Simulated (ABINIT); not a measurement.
Input

```
# Datasets: ground state, then fixed potential
ndtset 2

# Pseudopotentials
pp_dirpath "./"
pseudos "Mo.upf"

# Structure
acell 3*1.0 Angstrom
rprim
    -1.6249651476     1.6249651476     1.6249651476
     1.6249651476    -1.6249651476     1.6249651476
     1.6249651476     1.6249651476    -1.6249651476
ntypat 1
znucl 42
natom 1
typat 1
xred
     0.0000000000     0.0000000000     0.0000000000
chkprim 0
chksymtnons 0
tolsym 1.0e-6

# Plane-wave basis
ecut 1088.455450 eV

# Exchange and correlation
ixc -106132
vdw_xc 6

# Bands and occupations
occopt 3
tsmear 0.1 eV

# SCF cycle
nstep 100

# Output
iomode 3
prtwf 0
prteig 0
prtebands 0
prtden1 1
prtvha1 1
prtvclmb1 1
prtpot1 1
prtelf1 1

# Dataset 1
kptopt1 1
ngkpt1 12 12 12
nshiftk1 1
shiftk1 0.0 0.0 0.0
nband1 11
tolvrs1 1.0e-10

# Dataset 2: bands along G-H-N-G-P-H
iscf2 -2
getden2 1
nband2 15
nbdbuf2 2
tolwfr2 1.0e-12
kptopt2 -5
ndivsm2 6
prteig2 1
prtvol2 -3
kptbounds2
     0.0000000000     0.0000000000     0.0000000000
     0.5000000000    -0.5000000000     0.5000000000
     0.0000000000     0.0000000000     0.5000000000
     0.0000000000     0.0000000000     0.0000000000
     0.2500000000     0.2500000000     0.2500000000
     0.5000000000    -0.5000000000     0.5000000000
```

Command:

```sh
abinit run.abi > log 2>&1
```

Below, planes, directions and counts refer to the conventional cell (a = 3.25 Å, b = 3.25 Å, c = 3.25 Å, α = 90.00°, β = 90.00°, γ = 90.00°).

Space group Im-3m; a cell that goes back to a database of computed crystals (as listed there, or changed since), not necessarily the ambient phase; computed pressure about −30 GPa in this cell.

Method: Kohn-Sham DFT of a periodic cell, BP86 with D3, PseudoDojo NC SR PBE v0.5 standard in ABINIT.

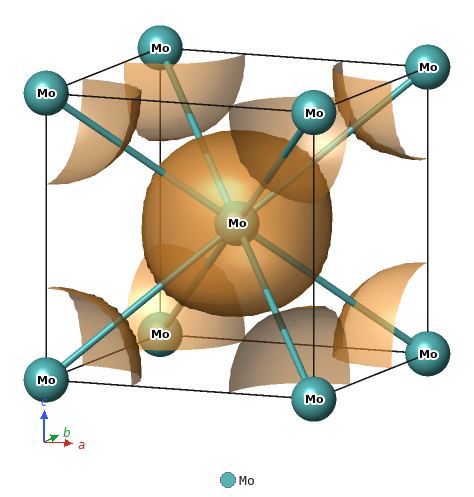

Mo. Isosurface of the valence charge density (pseudo) at 0.5 e/Å³ (orange), seen slightly off an axis. Sticks mark near contacts.

The density is the valence pseudo-density of a pseudopotential calculation; it isn't the true density close to the nuclei.

Q: Which contacts does the surface bridge?

A: At this value the density breaks into separate islands; it holds about 75 % of the electrons treated as valence. It bridges none of the near contacts. It is pinched off along the shortest Mo–Mo (2.81 Å) contacts. On the grid the lowest density along these lines, outside the cores, is 0.33 e/Å³ (Mo–Mo, 2.81 Å).

Time and hardware: the BP86+D3 band structure behind this took 32 s (wall time) on one thread of Arm Neoverse V1. The host was shared, so the time is rough.
